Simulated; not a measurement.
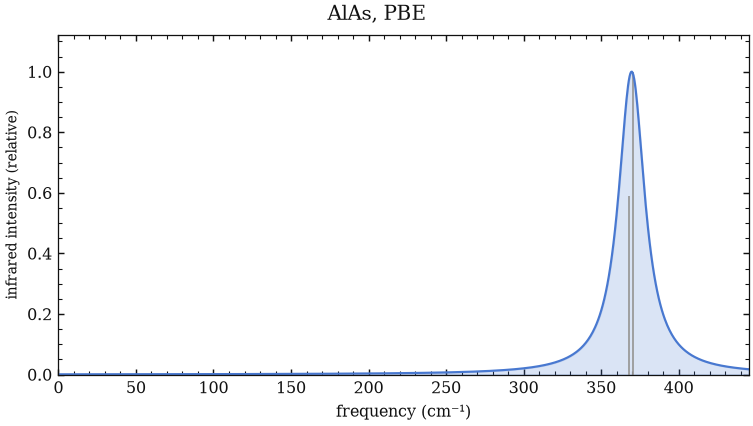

How it was computed, with an electronic-structure code: infrared-active and silent optical phonons at the zone centre of an insulator with atoms at rest in the given cell, intensity summed over the level, zero macroscopic field, imaginary frequencies are negative; PAW. Level: PBE, no spin polarisation.

| setting | value |
| --- | --- |
| wave cutoff | 420 eV |
| k mesh | 12×12×4 |
| occupations | fixed |
| pressure | 5 GPa |

The given structure:
```
Al As
1.0
     3.95443    0.00000    0.00000
    -1.97721    3.42464    0.00000
     0.00000    0.00000    6.50458
Al As
2 2
Direct
  0.33333 0.66667 0.00090
  0.66667 0.33333 0.50090
  0.33333 0.66667 0.37510
  0.66667 0.33333 0.87510
```

Caption: Infrared spectrum of the zone-centre phonons for AlAs, space group P6_3mc (No. 186). Lines are broadened by Lorentzians of 20 cm⁻¹ full width; the spectrum is scaled to its strongest line. These are zero-field (TO) frequencies; inactive modes don't show.

The strongest infrared line is at 370.6 cm⁻¹, followed by 368.0 (59 % of it).

Caveats: response not fully shown to be converged on the k mesh.

Cost: the PBE phonon run behind this took 6.7 min on one thread of Arm Neoverse V1, with a peak memory of 1.6 GiB. Command: `dft run input.yaml --threads 1 --pin off --max-ram 3072MiB --backend cpu --events-out ev --progress --plain --runs-dir out`. The host was shared with other jobs. The program was a development build.
